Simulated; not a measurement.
Al8In8SnSb15 (cell charge −1, with a compensating background) (cell with a defect)

Input file:

```
crystal:
  lattice:
    - [0.0, -9.0766373444, 6.430710872]
    - [-9.0766373444, 0.0, -6.430710872]
    - [9.0766373444, 0.0, -6.430710872]
  atoms:
    - { symbol: Al, position: [0.5006445176, 0.4996563876, 1.0004263689] }
    - { symbol: Al, position: [0.9993554824, 0.7497818513, 0.24901187] }
    - { symbol: Al, position: [0.4998756282, 0.7488559507, 0.7488559507] }
    - { symbol: Al, position: [0.5032527165, 0.252123332, 0.252123332] }
    - { symbol: Al, position: [1.0001243718, 0.4989803225, 0.4989803225] }
    - { symbol: Al, position: [0.9967472835, 0.9988706155, 0.9988706155] }
    - { symbol: Al, position: [0.5006445176, 1.0004263689, 0.4996563876] }
    - { symbol: Al, position: [0.9993554824, 0.24901187, 0.7497818513] }
    - { symbol: In, position: [0.25, -0.0077199094, 0.7536973641] }
    - { symbol: In, position: [0.7476978271, 0.2495587318, -0.000395102] }
    - { symbol: In, position: [0.25, 0.2465309575, 0.4982262646] }
    - { symbol: In, position: [0.25, 0.7536973641, -0.0077199094] }
    - { symbol: In, position: [0.7476978271, -0.000395102, 0.2495587318] }
    - { symbol: In, position: [0.7523021729, 0.5019070709, 0.7518609047] }
    - { symbol: In, position: [0.25, 0.4982262646, 0.2465309575] }
    - { symbol: In, position: [0.7523021729, 0.7518609047, 0.5019070709] }
    - { symbol: Sn, position: [0.25, 0.0188536403, 0.0188536403] }
    - { symbol: Sb, position: [0.7516930108, 0.2595653844, 0.2595653844] }
    - { symbol: Sb, position: [0.25, 0.2561537403, 0.7605691399] }
    - { symbol: Sb, position: [0.25, 0.7605691399, 0.2561537403] }
    - { symbol: Sb, position: [0.75, 0.0089512427, 0.5089512427] }
    - { symbol: Sb, position: [0.75, 0.5089512427, 0.0089512427] }
    - { symbol: Sb, position: [0.25, 0.508354421, 0.508354421] }
    - { symbol: Sb, position: [0.7483069892, 0.7578723736, 0.7578723736] }
    - { symbol: Sb, position: [0.4996692223, 0.9898697711, 0.7398089309] }
    - { symbol: Sb, position: [0.9968913957, 0.2412423182, 0.9903175151] }
    - { symbol: Sb, position: [0.5031086043, 0.2434261193, 0.4943509224] }
    - { symbol: Sb, position: [0.4996692223, 0.7398089309, 0.9898697711] }
    - { symbol: Sb, position: [0.9968913957, 0.9903175151, 0.2412423182] }
    - { symbol: Sb, position: [1.0003307777, 0.4901397086, 0.7402005488] }
    - { symbol: Sb, position: [0.5031086043, 0.4943509224, 0.2434261193] }
    - { symbol: Sb, position: [1.0003307777, 0.7402005488, 0.4901397086] }
  host:
    lattice:
      - [4.5383186722, 0.0, 0.0]
      - [0.0, 4.5383186722, 0.0]
      - [0.0, 0.0, 6.430710872]
    atoms:
      - { symbol: Al, position: [0.0, 0.0, 0.0] }
      - { symbol: In, position: [0.5, 0.5, 0.5] }
      - { symbol: Sb, position: [0.0, 0.5, 0.2323865338] }
      - { symbol: Sb, position: [0.5, 0.0, 0.7676134662] }
total_charge: -1
basis:
  ecutwfc: 420
  xc_grid: 2
kpoints:
  mp_grid: { grid: [2, 2, 2], shift: [0.5, 0.5, 0.5] }
hamiltonian:
  xc: pbe
scf:
  occupations: { method: gaussian, width: 0.02 }
output:
  forces: true
  stress: false
  eigenvalues: true
  charged_corrections:
    defect_position: [0.25, 0.00880673, 0.00880673]
    epsilon: [[18.0148, 0.0, 0.0], [0.0, 18.0148, 0.0], [0.0, 0.0, 16.9512]]
  write_density: true
  write_potential: true
  elf: true
  volumetric_format: npy
relax:
  adjacent_minimum: "off"
  f_tol: 0.025
  max_steps: 45
```

Launched as:

```sh
dft run input.yaml --threads 4 --pin off --max-ram 10240MiB --backend cpu --events-out ev --progress --plain --runs-dir out
```

The fields are those of the run's last geometry, not of the input's.

Computed with DFT PBE, scalar-relativistic, plane waves, PAW.

**What can the converged valence pseudo-density and electron localisation function tell about the bonding?**

Al–Sn (2.68 Å): the density is about 0.38 e/Å³ at the midpoint; the ELF is about 0.80 at the midpoint.
Al–Sb (2.73 Å): ρ is about 0.37 e/Å³ halfway; the ELF peaks at about 0.90 between the atoms: a shared electron pair.
In–Sn (2.79 Å): ρ at the midpoint is about 0.35 e/Å³; the ELF reaches about 0.60 near the midpoint.
In–Sb (2.86 Å): the density is about 0.34 e/Å³ at the midpoint; the ELF peaks at about 0.65 between the atoms.

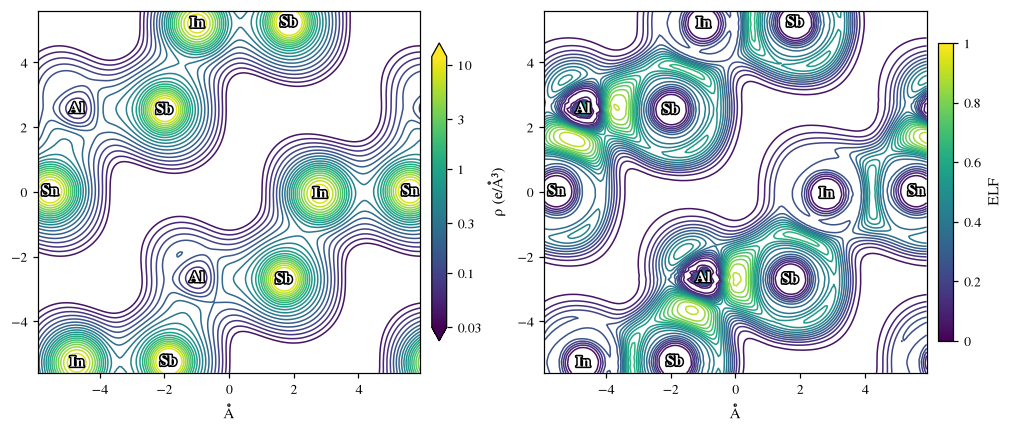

Computed valence pseudo-density and electron localisation function on the (101̄) plane of the calculation cell, in this order. 

Cost: the PBE relaxation behind this (32 atoms in its input) took 2.8 min (wall time) on 4 threads of Arm Neoverse V1, with a peak memory of 3.4 GiB. The machine was shared with other jobs. The program was a development build.
